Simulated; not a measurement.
System: MoC, space group P-6m2 (No. 187).

Starting cell:
```
CELL_PARAMETERS angstrom
2.91640 0.00000 0.00000
-1.45820 2.52570 0.00000
0.00000 0.00000 2.82400
ATOMIC_POSITIONS crystal
Mo 0.00000 0.00000 0.00000
C 0.33333 0.66667 0.50000
```

Method: volume, enthalpy and cell of a crystal along a series of hydrostatic pressures at zero temperature, keeping its symmetry; changes are against the given cell; the k mesh follows the cell and the gap; plane waves with PAW datasets, Γ-centred k mesh. Level: PBE, no spin polarisation.

| setting | value |
| --- | --- |
| wave cutoff | 420 eV |
| occupations | Gaussian |
| k mesh at zero pressure | 18×18×14 |
| smearing width at zero pressure | 0.1 eV |

The change of b equals the change of a.

Describe the result: the volume change, change of a and change of c against applied pressure. The applied pressure takes the values −2, 0, 2, 5, 10, 20, 40 GPa.

The volume change falls from 0.60 % at applied pressure −2 GPa to −9.03 % at 40 GPa. The change of a falls from 0.22 % at applied pressure −2 GPa to −3.40 % at 40 GPa. The change of c falls from 0.16 % at applied pressure −2 GPa to −2.51 % at 40 GPa. The solid is metallic at every point.

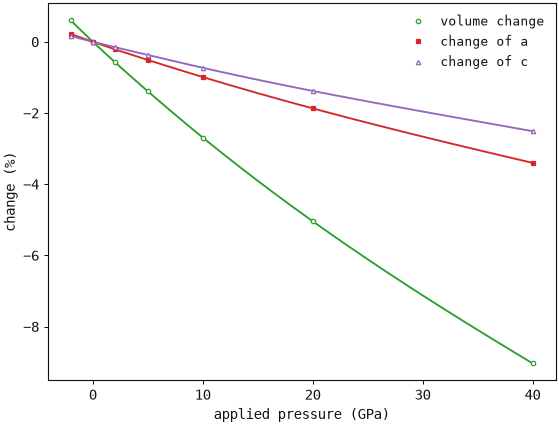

Time and hardware: 7 timed runs behind this (inputs of 2 atoms) needed 42 to 72 s of wall time each (median 51 s), on one thread (processor not recorded). Of these: PBE cell relaxation, 55 s. The program was a development build.
